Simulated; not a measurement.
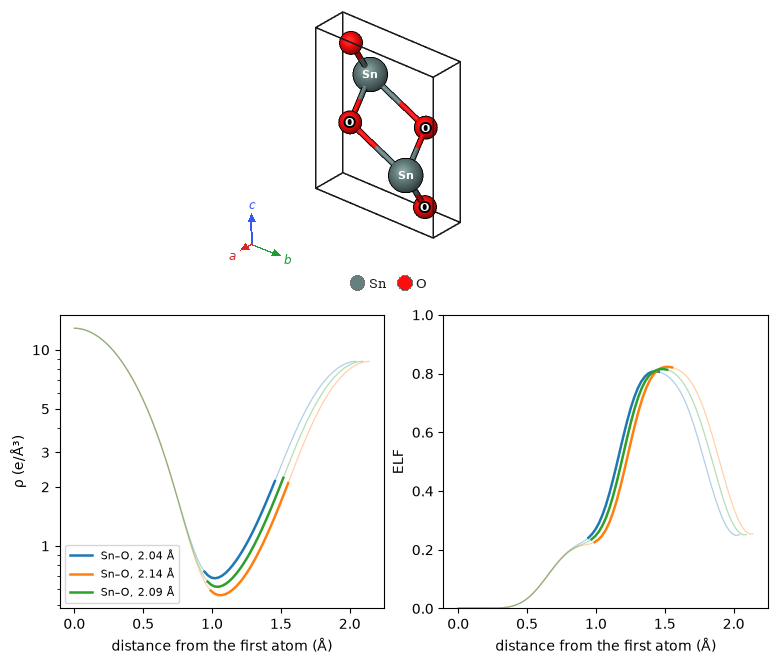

*SnO₂. Valence electron density and electron localisation function along straight lines between neighbouring atoms. Thin, pale parts lie inside the atomic spheres. The structure is drawn too.*

Space group P-1; a point of a scan over the structure, not its minimum; a cell that goes back to a database of computed crystals (as listed there, or changed since), not necessarily the ambient phase; not relaxed (largest force 0.9 eV/Å); computed pressure about −4 GPa in this cell; PAW files of the earlier set (soft_1).

The calculation used DFT LDA+D3(BJ), scalar-relativistic, plane waves, PAW.

The density is the valence pseudo-density of a PAW calculation; it isn't the true density close to the nuclei.

```cif
data_structure
_symmetry_space_group_name_H-M 'P 1'
_symmetry_Int_Tables_number 1
_cell_length_a 3.2159
_cell_length_b 4.2639
_cell_length_c 5.3407
_cell_angle_alpha 110.136
_cell_angle_beta 90.000
_cell_angle_gamma 90.000
_cell_volume 68.76
loop_
_atom_site_label
_atom_site_type_symbol
_atom_site_fract_x
_atom_site_fract_y
_atom_site_fract_z
_atom_site_occupancy
Sn1 Sn 0.72749 0.70336 0.27069 1
Sn2 Sn 0.27251 0.29664 0.72931 1
O1 O 0.76050 0.23816 0.46064 1
O2 O 0.23950 0.75491 0.04283 1
O3 O 0.76050 0.24509 0.95717 1
O4 O 0.23950 0.76184 0.53936 1
```

### What can be read from the curves?

Sn–O (2.04 Å): ρ at the midpoint is about 0.68 e/Å³; the ELF peaks at about 0.80 in the valence shell of O, 0.6 Å from its nucleus, and is about 0.30 at the midpoint; no localised pair shows between them.
Sn–O (2.14 Å): ρ at the midpoint is about 0.56 e/Å³; the ELF peaks at about 0.80 in the valence shell of O, 0.6 Å from its nucleus, and is about 0.25 at the midpoint: no localised pair shows between them.
Sn–O (2.09 Å): ρ at the midpoint is about 0.62 e/Å³; the ELF peaks at about 0.80 in the valence shell of O, 0.6 Å from its nucleus, and is about 0.30 at the midpoint: no localised pair shows between them.

The LDA+D3(BJ) single point behind this (6 atoms in its input) needed 39 s on 2 threads of Arm Neoverse N1, with a peak memory of 0.61 GiB. Command: `dft run input.yaml --threads 2 --pin off --max-ram 4096MiB --backend cpu --events-out ev --progress --plain --runs-dir out`. The host was shared with other jobs. The program was a development build.
